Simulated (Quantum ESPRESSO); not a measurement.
## NiO: optical-spectrum calculation (part 2 of 2)

NiO (Fm-3m, 2 atoms in the cell); Kohn-Sham DFT of a periodic cell, optB86b-vdW, DFT+U, PseudoDojo 0.4 SR PBE stringent, spin-polarised (Quantum ESPRESSO 7.5); cutoff 1414.99 eV, 4×4×4 k-mesh, methfessel-paxton of 0.2 eV, collinear spins. The structure derives from an entry of the Crystallography Open Database.

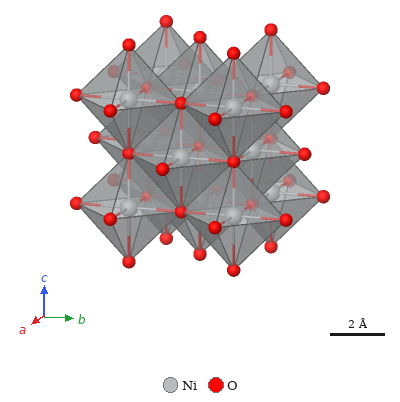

The structure as given in the input (polyhedral view of the cell 4 times as large as that of the calculation, set on its symmetry axes, seen slightly off an axis; polyhedra are completed across the faces of the cell). An atom can appear more than once, as a periodic image.

## What the program printed, continued
```
     =================== HUBBARD OCCUPATIONS ===================
     ------------------------ ATOM    1 ------------------------
     Tr[ns(  1)] (up, down, total) =   3.09400  1.31300  4.40700
     Atomic magnetic moment for atom   1 =   1.78100
     SPIN  1
     eigenvalues:
       0.083  0.487  0.763  0.835  0.926
     eigenvectors (columns):
       0.000 -0.119  0.000  0.993  0.000
      -0.801  0.000 -0.437  0.000  0.410
       0.599 -0.000 -0.606 -0.000  0.523
       0.000  0.993  0.000  0.119  0.000
      -0.020  0.000 -0.665  0.000 -0.747
     occupation matrix ns (before diag.):
       0.830  0.000 -0.000  0.041 -0.000
       0.000  0.354  0.361  0.000 -0.061
      -0.000  0.361  0.564 -0.000 -0.055
       0.041  0.000 -0.000  0.492 -0.000
      -0.000 -0.061 -0.055 -0.000  0.854
     SPIN  2
     eigenvalues:
       0.099  0.150  0.206  0.271  0.587
     eigenvectors (columns):
       0.000 -0.000 -0.341 -0.000 -0.940
      -0.572 -0.630  0.000 -0.525  0.000
       0.434  0.310  0.000 -0.846  0.000
       0.000 -0.000 -0.940 -0.000  0.341
       0.696 -0.712  0.000  0.096  0.000
     occupation matrix ns (before diag.):
       0.543 -0.000 -0.000 -0.122 -0.000
      -0.000  0.167  0.066  0.000  0.014
      -0.000  0.066  0.227  0.000 -0.025
      -0.122  0.000  0.000  0.250  0.000
      -0.000  0.014 -0.025  0.000  0.126

     Number of occupied Hubbard levels =    4.4070

     Threshold (ethr) on eigenvalues was too large:
     Diagonalizing with lowered threshold

     Davidson diagonalization with overlap
     ethr =  5.60E-04,  avg # of iterations =  1.7

     total energy              =    -370.97102820 Ry
     estimated scf accuracy    <       0.59483661 Ry

     total magnetization       =     1.36 Bohr mag/cell
     absolute magnetization    =     1.36 Bohr mag/cell

     iteration #  2     ecut=   104.00 Ry     beta= 0.30
     Davidson diagonalization with overlap
     ethr =  2.48E-03,  avg # of iterations =  1.0

     total energy              =    -371.17302428 Ry
     estimated scf accuracy    <       0.25682754 Ry

     total magnetization       =     1.39 Bohr mag/cell
     absolute magnetization    =     1.39 Bohr mag/cell

     iteration #  3     ecut=   104.00 Ry     beta= 0.30
     Davidson diagonalization with overlap
     ethr =  1.07E-03,  avg # of iterations =  1.0

     total energy              =    -371.21580846 Ry
     estimated scf accuracy    <       0.05238448 Ry

     total magnetization       =     1.41 Bohr mag/cell
     absolute magnetization    =     1.41 Bohr mag/cell

     iteration #  4     ecut=   104.00 Ry     beta= 0.30
     Davidson diagonalization with overlap
     ethr =  2.18E-04,  avg # of iterations =  1.1

     total energy              =    -371.22758825 Ry
     estimated scf accuracy    <       0.03881955 Ry

     total magnetization       =     1.78 Bohr mag/cell
     absolute magnetization    =     1.78 Bohr mag/cell

     iteration #  5     ecut=   104.00 Ry     beta= 0.30
     Davidson diagonalization with overlap
     ethr =  1.62E-04,  avg # of iterations =  1.1

     total energy              =    -371.23380242 Ry
     estimated scf accuracy    <       0.01269883 Ry

     total magnetization       =     1.79 Bohr mag/cell
     absolute magnetization    =     1.79 Bohr mag/cell

     iteration #  6     ecut=   104.00 Ry     beta= 0.30
     Davidson diagonalization with overlap
     ethr =  5.29E-05,  avg # of iterations =  1.2

     total energy              =    -371.23868562 Ry
     estimated scf accuracy    <       0.00402756 Ry

     total magnetization       =     1.89 Bohr mag/cell
     absolute magnetization    =     1.89 Bohr mag/cell

     iteration #  7     ecut=   104.00 Ry     beta= 0.30
     Davidson diagonalization with overlap
     ethr =  1.68E-05,  avg # of iterations =  1.6

     total energy              =    -371.24164078 Ry
     estimated scf accuracy    <       0.00097658 Ry

     total magnetization       =     2.00 Bohr mag/cell
     absolute magnetization    =     2.01 Bohr mag/cell

     iteration #  8     ecut=   104.00 Ry     beta= 0.30
     Davidson diagonalization with overlap
     ethr =  4.07E-06,  avg # of iterations =  1.7

     WARNING: integrated charge=    24.00318028, expected=    24.00000000

     total energy              =    -371.23732152 Ry
     estimated scf accuracy    <       0.00022642 Ry

     total magnetization       =     2.00 Bohr mag/cell
     absolute magnetization    =     2.01 Bohr mag/cell

     iteration #  9     ecut=   104.00 Ry     beta= 0.30
     Davidson diagonalization with overlap
     ethr =  9.43E-07,  avg # of iterations =  1.3

     WARNING: integrated charge=    24.00287228, expected=    24.00000000

     total energy              =    -371.24200245 Ry
     estimated scf accuracy    <       0.00007534 Ry

     total magnetization       =     2.00 Bohr mag/cell
     absolute magnetization    =     2.01 Bohr mag/cell

     iteration # 10     ecut=   104.00 Ry     beta= 0.30
     Davidson diagonalization with overlap
     ethr =  3.14E-07,  avg # of iterations =  1.0

     WARNING: integrated charge=    24.00194721, expected=    24.00000000

     total energy              =    -371.24200815 Ry
     estimated scf accuracy    <       0.00003856 Ry

     total magnetization       =     2.00 Bohr mag/cell
     absolute magnetization    =     2.01 Bohr mag/cell

     iteration # 11     ecut=   104.00 Ry     beta= 0.30
     Davidson diagonalization with overlap
     ethr =  1.61E-07,  avg # of iterations =  1.0

     WARNING: integrated charge=    24.00014364, expected=    24.00000000

     total energy              =    -371.24201289 Ry
     estimated scf accuracy    <       0.00000492 Ry

     total magnetization       =     2.00 Bohr mag/cell
     absolute magnetization    =     2.01 Bohr mag/cell

     iteration # 12     ecut=   104.00 Ry     beta= 0.30
     Davidson diagonalization with overlap
     ethr =  2.05E-08,  avg # of iterations =  1.1

     WARNING: integrated charge=    24.00007601, expected=    24.00000000

     total energy              =    -371.24201410 Ry
     estimated scf accuracy    <       0.00000041 Ry

     total magnetization       =     2.00 Bohr mag/cell
     absolute magnetization    =     2.01 Bohr mag/cell

     iteration # 13     ecut=   104.00 Ry     beta= 0.30
     Davidson diagonalization with overlap
     ethr =  1.72E-09,  avg # of iterations =  1.0

     WARNING: integrated charge=    23.99996617, expected=    24.00000000

     total energy              =    -371.24201413 Ry
     estimated scf accuracy    <       0.00000010 Ry

     total magnetization       =     2.00 Bohr mag/cell
     absolute magnetization    =     2.01 Bohr mag/cell

     iteration # 14     ecut=   104.00 Ry     beta= 0.30
     Davidson diagonalization with overlap
     ethr =  4.29E-10,  avg # of iterations =  1.0

     WARNING: integrated charge=    23.99996678, expected=    24.00000000

     total energy              =    -371.24201417 Ry
     estimated scf accuracy    <       0.00000004 Ry

     total magnetization       =     2.00 Bohr mag/cell
     absolute magnetization    =     2.01 Bohr mag/cell

     iteration # 15     ecut=   104.00 Ry     beta= 0.30
     Davidson diagonalization with overlap
     ethr =  1.64E-10,  avg # of iterations =  1.0

     WARNING: integrated charge=    23.99998177, expected=    24.00000000

     total energy              =    -371.24201418 Ry
     estimated scf accuracy    <          6.7E-09 Ry

     total magnetization       =     2.00 Bohr mag/cell
     absolute magnetization    =     2.01 Bohr mag/cell

     iteration # 16     ecut=   104.00 Ry     beta= 0.30
     Davidson diagonalization with overlap
     ethr =  2.81E-11,  avg # of iterations =  1.0

     WARNING: integrated charge=    24.00000377, expected=    24.00000000

     total energy              =    -371.24201419 Ry
     estimated scf accuracy    <          3.4E-09 Ry

     total magnetization       =     2.00 Bohr mag/cell
     absolute magnetization    =     2.01 Bohr mag/cell

     iteration # 17     ecut=   104.00 Ry     beta= 0.30
     Davidson diagonalization with overlap
     ethr =  1.43E-11,  avg # of iterations =  1.0

     WARNING: integrated charge=    24.00000733, expected=    24.00000000

     total energy              =    -371.24201419 Ry
     estimated scf accuracy    <          2.0E-09 Ry

     total magnetization       =     2.00 Bohr mag/cell
     absolute magnetization    =     2.01 Bohr mag/cell

     iteration # 18     ecut=   104.00 Ry     beta= 0.30
     Davidson diagonalization with overlap
     ethr =  8.13E-12,  avg # of iterations =  1.0

     WARNING: integrated charge=    24.00000828, expected=    24.00000000

     total energy              =    -371.24201419 Ry
     estimated scf accuracy    <          6.4E-10 Ry

     total magnetization       =     2.00 Bohr mag/cell
     absolute magnetization    =     2.01 Bohr mag/cell

     iteration # 19     ecut=   104.00 Ry     beta= 0.30
     Davidson diagonalization with overlap
     ethr =  2.67E-12,  avg # of iterations =  2.0

     Magnetic moment per site  (integrated on atomic sphere of radius R)
     atom   1 (R=0.292)  charge= 15.6289  magn=  1.6511
     atom   2 (R=0.292)  charge=  5.7175  magn=  0.2917

     End of self-consistent calculation

     =================== HUBBARD OCCUPATIONS ===================
     ------------------------ ATOM    1 ------------------------
     Tr[ns(  1)] (up, down, total) =   4.99178  3.46464  8.45642
     Atomic magnetic moment for atom   1 =   1.52715
     SPIN  1
     eigenvalues:
       0.998  0.998  0.998  0.999  0.999
     eigenvectors (columns):
      -0.000  0.000  0.000 -0.834  0.552
      -0.759  0.487  0.431  0.000  0.000
       0.192  0.801 -0.567  0.000  0.000
      -0.000 -0.000 -0.000  0.552  0.834
      -0.622 -0.347 -0.702 -0.000 -0.000
     occupation matrix ns (before diag.):
       0.999 -0.000 -0.000  0.000  0.000
      -0.000  0.998 -0.000  0.000 -0.000
      -0.000 -0.000  0.998  0.000  0.000
       0.000  0.000  0.000  0.999 -0.000
       0.000 -0.000  0.000 -0.000  0.998
     SPIN  2
     eigenvalues:
       0.239  0.239  0.996  0.996  0.996
     eigenvectors (columns):
      -0.658  0.753  0.000  0.000  0.000
      -0.000 -0.000  0.295  0.438  0.849
       0.000 -0.000 -0.504  0.827 -0.251
      -0.753 -0.658  0.000  0.000 -0.000
       0.000  0.000  0.812  0.354 -0.464
     occupation matrix ns (before diag.):
       0.239  0.000  0.000 -0.000 -0.000
       0.000  0.996 -0.000 -0.000 -0.000
       0.000 -0.000  0.996 -0.000  0.000
      -0.000 -0.000 -0.000  0.239  0.000
      -0.000 -0.000  0.000  0.000  0.996

     Number of occupied Hubbard levels =    8.4564

     Number of k-points >= 100: set verbosity='high' to print the bands.

     the Fermi energy is    14.5177 ev

!    total energy              =    -371.24201419 Ry
     estimated scf accuracy    <          1.8E-10 Ry
     smearing contrib. (-TS)   =       0.00009625 Ry
     internal energy E=F+TS    =    -371.24211044 Ry

     The total energy is F=E-TS. E is the sum of the following terms:
     one-electron contribution =    -189.94763303 Ry
     hartree contribution      =     109.87345696 Ry
     xc contribution           =     -52.00123937 Ry
     ewald contribution        =    -239.22330751 Ry
     Hubbard energy            =       0.05661251 Ry

     total magnetization       =     2.00 Bohr mag/cell
     absolute magnetization    =     2.01 Bohr mag/cell

     convergence has been achieved in  19 iterations

     Forces acting on atoms (cartesian axes, Ry/au):

     atom    1 type  1   force =     0.00000000    0.00000000    0.00000000
     atom    2 type  2   force =    -0.00000000   -0.00000000   -0.00000000

     Total force =     0.000000     Total SCF correction =     0.000000
     SCF correction compared to forces is large: reduce conv_thr to get better values

     Computing stress (Cartesian axis) and pressure

          total   stress  (Ry/bohr**3)                   (kbar)     P=       67.81
   0.00046096   0.00000001   0.00000005           67.81        0.00        0.01
   0.00000001   0.00046094  -0.00000006            0.00       67.81       -0.01
   0.00000005  -0.00000006   0.00046097            0.01       -0.01       67.81

=------------------------------------------------------------------------------=
   JOB DONE.
=------------------------------------------------------------------------------=
```

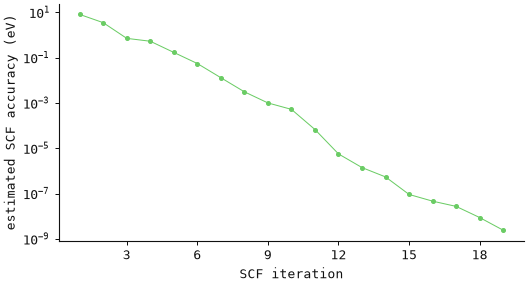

Convergence of the self-consistent field: estimated SCF accuracy against the iteration. The field takes 19 iterations in all.

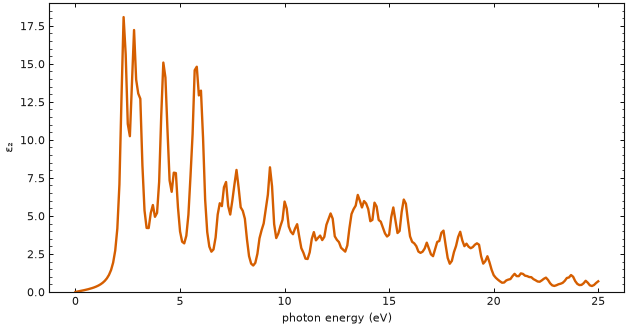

Imaginary part of the dielectric function (first component that the program prints). The highest peak, 18.1, lies at 2.30 eV.

This output came from the following input.

## Input
```
&CONTROL
  calculation = 'scf'
  prefix = 'pwscf'
  outdir = './tmp'
  pseudo_dir = './pseudo'
  tprnfor = .true.
  tstress = .true.
  disk_io = 'low'
/
&SYSTEM
  ibrav = 0
  nat = 2
  ntyp = 2
  ecutwfc = 104
  nbnd = 35
  input_dft = 'vdw-df-ob86'
  occupations = 'smearing'
  smearing = 'mp'
  degauss = 0.01469973
  nspin = 2
  starting_magnetization(1) = 0.0556
  starting_magnetization(2) = 0
  starting_ns_eigenvalue(1,1,1) = 0.835
  starting_ns_eigenvalue(2,1,1) = 0.487
  starting_ns_eigenvalue(3,1,1) = 0.083
  starting_ns_eigenvalue(4,1,1) = 0.763
  starting_ns_eigenvalue(5,1,1) = 0.926
  starting_ns_eigenvalue(1,2,1) = 0.206
  starting_ns_eigenvalue(2,2,1) = 0.587
  starting_ns_eigenvalue(3,2,1) = 0.271
  starting_ns_eigenvalue(4,2,1) = 0.099
  starting_ns_eigenvalue(5,2,1) = 0.15
  nosym = .true.
  noinv = .true.
/
&ELECTRONS
  conv_thr = 4d-10
  electron_maxstep = 120
  mixing_beta = 0.3
  startingwfc = 'random'
/
ATOMIC_SPECIES
Ni    58.6934 Ni.upf
O     15.9990 O.upf
CELL_PARAMETERS angstrom
   0.0000000000    2.0859016414    2.0859016414
   2.0859016414    0.0000000000    2.0859016414
   2.0859016414    2.0859016414    0.0000000000
ATOMIC_POSITIONS crystal
Ni     0.0000000000    0.0000000000    0.0000000000
O      0.5000000000    0.5000000000    0.5000000000
K_POINTS automatic
4 4 4 0 0 0
HUBBARD {atomic}
U Ni-3d 4.0
```

## File epsilon.in
```
&INPUTPP
  prefix = 'pwscf'
  outdir = './tmp'
  calculation = 'eps'
/
&ENERGY_GRID
  smeartype = 'gauss'
  intersmear = 0.3
  intrasmear = 0
  wmin = 0
  wmax = 25
  nw = 251
/
```

Command:
```bash
OMP_NUM_THREADS=1 pw.x -in pw.in > pw.out
OMP_NUM_THREADS=1 epsilon.x -in epsilon.in > epsilon.out
```

## Key numbers

```csv
quantity,value
outcome,converged
space group (tolerance 0.01 Å),Fm-3m (225)
electrons treated,24
free energy,−5051.0049 eV
Fermi energy,14.518 eV
gap on the k-point mesh,0.59 eV
net moment of the cell,2.00 μB
integrated absolute moment,2.01 μB
pressure,6.78 GPa
largest force (length of the vector),under 0.001 eV/Å
hardware,"1 thread of AMD EPYC (Zen 3), 24 GiB of memory available, shared host"
wall time,6.1 min
peak memory,0.27 GiB
```

## Remarks

Settings noted for this run: startingwfc set to random. Further notes kept with the run: potentials made for another functional. Notes on the run: SCF correction compared to forces is large. Points of doubt noted for this run: coarse mesh; potentials made for another functional. The mesh needn't hold the band edges, so the true gap of this method can differ. The k-point mesh may be coarse for a cell of this size, so the results may not be converged.
